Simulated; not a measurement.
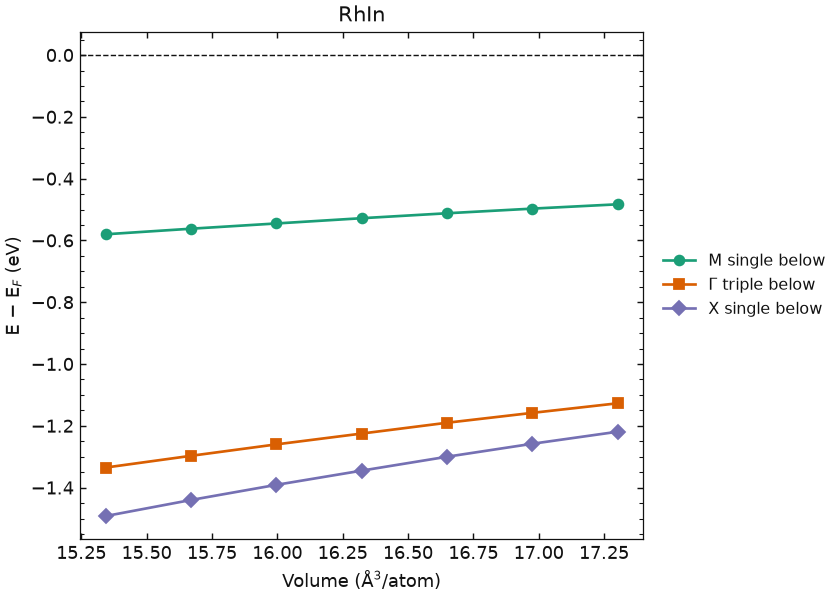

Levels at named k points against volume, from the Fermi level of each run. Each is named by its point, its degeneracy (spin aside) and its side of the Fermi level at the middle volume, where it is the nearest level on that side.

System: CsCl-type RhIn, space group Pm-3m, 2 atoms in the cell. The cell is scaled at fixed shape and fractional positions; at the middle volume, cubic a = 3.196 Å. Level of theory: LDA, all-electron LAPW, no spin polarisation, no spin-orbit coupling, 8×8×8 k mesh, Fermi-Dirac smearing of 0.05 eV.

Q: How does each level move against the Fermi level from 15.34 Å³/atom to 17.30 Å³/atom?

A: M single below goes from −0.58 to −0.48 eV, Γ triple below goes from −1.33 to −1.13 eV and X single below goes from −1.49 to −1.22 eV.

| volume | M single below (eV) | Γ triple below (eV) | X single below (eV) |
| --- | --- | --- | --- |
| 15.34 Å³/atom | −0.58 | −1.33 | −1.49 |
| 15.67 Å³/atom | −0.56 | −1.30 | −1.44 |
| 16.00 Å³/atom | −0.55 | −1.26 | −1.39 |
| 16.32 Å³/atom | −0.53 | −1.23 | −1.34 |
| 16.65 Å³/atom | −0.51 | −1.19 | −1.30 |
| 16.98 Å³/atom | −0.50 | −1.16 | −1.26 |
| 17.30 Å³/atom | −0.48 | −1.13 | −1.22 |

Spin-orbit coupling is left out, which matters for In. The Fermi level is that of this mesh and smearing. The pressure runs from 6 to −14 GPa along the series.

Run times: 7 timed runs behind this (LDA single point; inputs of 2 atoms) took 10 to 18 s of wall time each (median 14 s), on one thread of Intel Xeon at 2.7 GHz. Launch command: `dft run input.yaml --threads 1 --pin off --max-ram 3072MiB --backend cpu --events-out ev --progress --plain --runs-dir out`. The hosts were shared with other jobs. The program was a development build.
